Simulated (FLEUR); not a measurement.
System: Cu, space group P6_3/mmc, 4 atoms in the cell. The cell is scaled at fixed shape and fractional positions; at the middle volume, a = 2.531 Å, c = 8.262 Å (hexagonal axes). FLEUR MaX-R8.1 (later development tree); PBEsol, all-electron, no spin polarisation, no spin-orbit coupling, 12×12×4 k mesh, Fermi-Dirac smearing of 0.05 eV.

It is a metal. At 11.46 Å³/atom some levels near the Fermi level are M single above at +0.38 eV, L double above at +0.09 eV and M single below at −0.65 eV (named by k point, degeneracy and side).

Q: How does each level move against the Fermi level from 10.77 Å³/atom to 12.14 Å³/atom?

A: M single above goes from +0.26 to +0.48 eV, L double above goes from +0.05 to +0.13 eV and M single below goes from −0.80 to −0.51 eV.

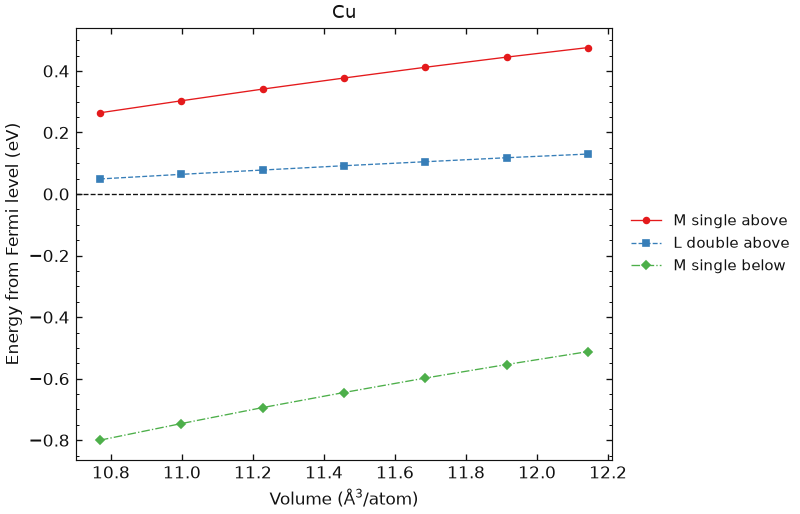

Levels at named k points against volume, from the Fermi level of each run. Each is named by its point, its degeneracy (spin aside) and its side of the Fermi level at the middle volume, where it is the nearest level on that side.

| volume | M single above (eV) | L double above (eV) | M single below (eV) |
| --- | --- | --- | --- |
| 10.77 Å³/atom | 0.26 | 0.05 | −0.80 |
| 11.00 Å³/atom | 0.30 | 0.06 | −0.75 |
| 11.23 Å³/atom | 0.34 | 0.08 | −0.69 |
| 11.46 Å³/atom | 0.38 | 0.09 | −0.65 |
| 11.69 Å³/atom | 0.41 | 0.10 | −0.60 |
| 11.91 Å³/atom | 0.45 | 0.12 | −0.55 |
| 12.14 Å³/atom | 0.48 | 0.13 | −0.51 |

This isn't the form of Cu at room conditions, which is fcc. The k mesh is thin for a metal, so its Fermi level is uncertain. The Fermi level is that of this mesh and smearing.

Wall times with 4 atoms in the input: PBEsol equation of state (6 runs), 2.4 to 3.3 min each; PBEsol single point, 4.9 min. They ran on one thread of Arm Neoverse V1. Launch command: `inpgen -f crystal.txt -profile fastHighL; fleur_MPI`. The times give a sense of scale, and aren't a controlled comparison. The hosts were shared, so the times are rough.
